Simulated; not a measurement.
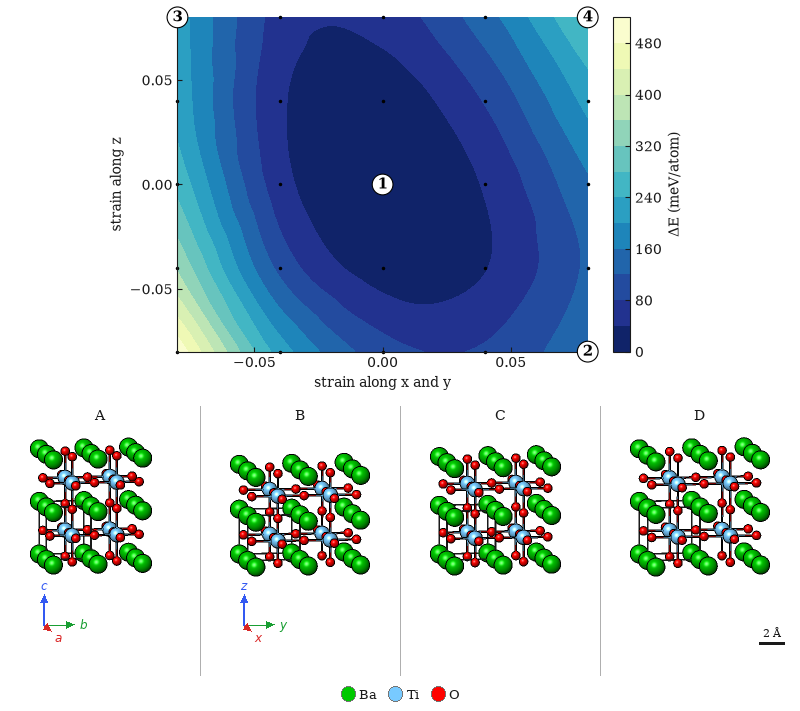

A crystal of BaTiO3 (Pm-3m): the cell is strained equally along x and y and separately along z, with the atoms kept at their fractional coordinates. x, y and z are the Cartesian axes of the input. The map is interpolated between the computed points (dots). The frames are shuffled; each belongs to one numbered point. The picture is a ball-and-stick view of the cell of the calculation, repeated 2 × 2 × 2 with one cell outlined, seen along the a axis, with a slight tilt.

Method: DFT PBE, scalar-relativistic, plane waves, PAW. (plane-wave cutoff 420 eV; k-point mesh 8 × 8 × 8; occupations gaussian; smearing width 0.05 eV; no spin polarisation). Energies (free energies at the smearing named) are counted from the relaxed crystal.

Which frame belongs to which numbered point?

Answer. Point 1 is frame C, at (0.000, 0.000) and 0 meV/atom; 2 is frame B, at (0.080, −0.080) and 150 meV/atom; 3 is frame A, at (−0.080, 0.080) and 218 meV/atom; 4 is frame D, at (0.080, 0.080) and 290 meV/atom. In pairs of (strain along x and y; strain along z): the lowest computed point lies at (0.000, 0.000) (0 meV/atom), the highest at (−0.080, −0.080) (509 meV/atom). The valley is tilted: raising the in-plane strain is made harder by raising the strain along z. Over the ranges scanned the energy rises more along the first axis, the in-plane strain. The pressure runs from −22.2 GPa at (0.080, 0.080) to 71.2 GPa at (−0.080, −0.080).

Timing: 25 of the runs behind this (PBE single point; inputs of 5 atoms) took 3.2 to 13 s of wall time each (median 3.8 s), on 1 to 2 threads of AMD EPYC 7R43 (Zen 3) or Intel Xeon Platinum 8259CL (Skylake/Cascade Lake). Launch command of the longest: `dft run input.yaml --threads 1 --pin off --max-ram 2560MiB --backend cpu --events-out ev --progress --plain --runs-dir out`. The hosts were shared with other jobs. The program was a development build.
